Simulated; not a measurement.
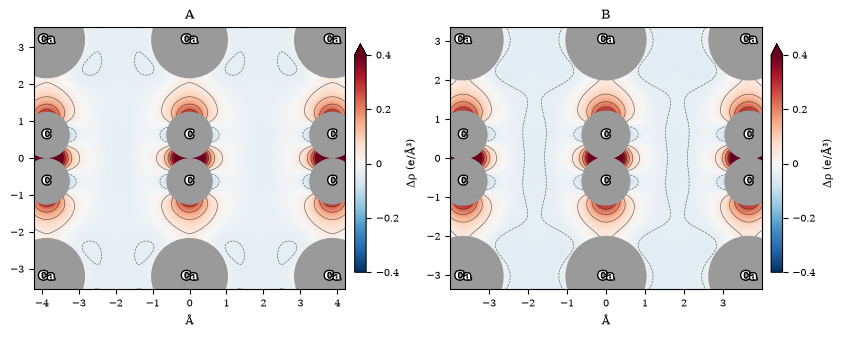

CaC$_{2}$: deformation density on the (010) plane of the conventional cell at two volumes, with the same fractional coordinates and one colour scale. Grey discs cover the cores.

Space group I4/mmm; not relaxed (largest force 0.5 eV/Å). The cell comes from a database of computed structures, not from a measurement.

Method: DFT PBE, scalar-relativistic, plane waves, PAW.

Q: Which panel is the larger cell, by how much, and what changes?

A: A is the larger cell: B has 85 % of the volume of A.
The pressure is 1 GPa in A and 22 GPa in B.
The rearranged charge is 0.26 e an atom in A and 0.27 e in B.
The scaled cell isn't relaxed: forces reach 6.0 eV/Å.

Run times: of two timed runs behind this (inputs of 3 atoms), the shorter took 25 s of wall time and the longer 27 s, on one thread of Arm Neoverse V2. The hosts were shared, so the times are rough. The program was a development build.
